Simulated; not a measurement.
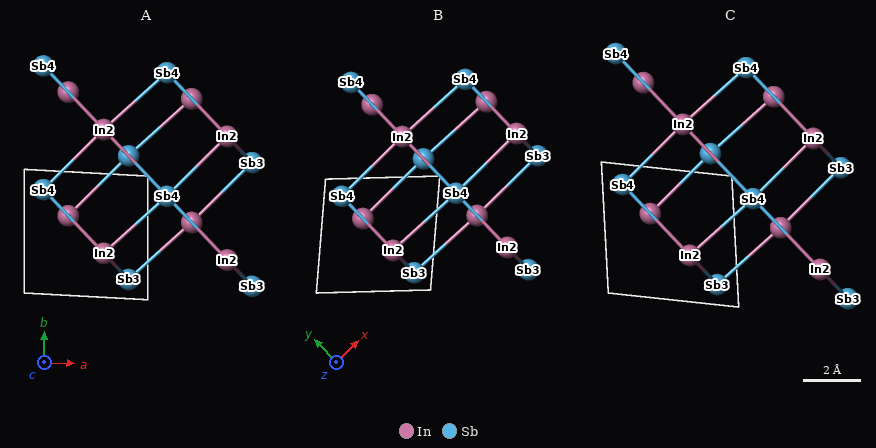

A scan of a crystal of InSb (Cmcm): the cell is strained along y alone, with the atoms kept at their fractional coordinates. x, y and z are the Cartesian axes of the input. The picture is a ball-and-stick view of the cell of the calculation, repeated 2 × 2 × 2 with one cell outlined, seen along the c axis.

The calculation used DFT PBEsol, scalar-relativistic, plane waves, PAW. Settings: plane-wave cutoff 420 eV; k-point mesh 12 × 12 × 10; occupations gaussian; smearing width 0.15 eV; no spin polarisation. Energies (free energies at the smearing named) are counted from the relaxed crystal.

### Order these geometries by energy, lowest first.

Lowest first: A (the strain 0.00, 0 meV/atom), C (the strain 0.1125, 65 meV/atom), B (the strain −0.15, 331 meV/atom). Over the whole scan: of the computed points the lowest is at the strain 0.00, 0 meV/atom. The end points stand at 331 meV/atom (−0.15) and 65 meV/atom (0.1125). The distortion keeps the space group Cmcm. At the strain −0.15 the cell of the drawing goes a 4.370 → 4.038 Å, b 4.370 → 4.038 Å, γ 93.1° → 83.8°.

Timing: 5 of the runs behind this (PBEsol single point; inputs of 4 atoms) took 48 to 67 s of wall time each (median 56 s), on one thread of Arm Neoverse V1. Launch command: `dft run input.yaml --threads 1 --pin off --max-ram 2560MiB --backend cpu --events-out ev --progress --plain --runs-dir out`. The hosts were shared with other jobs. The program was a development build.
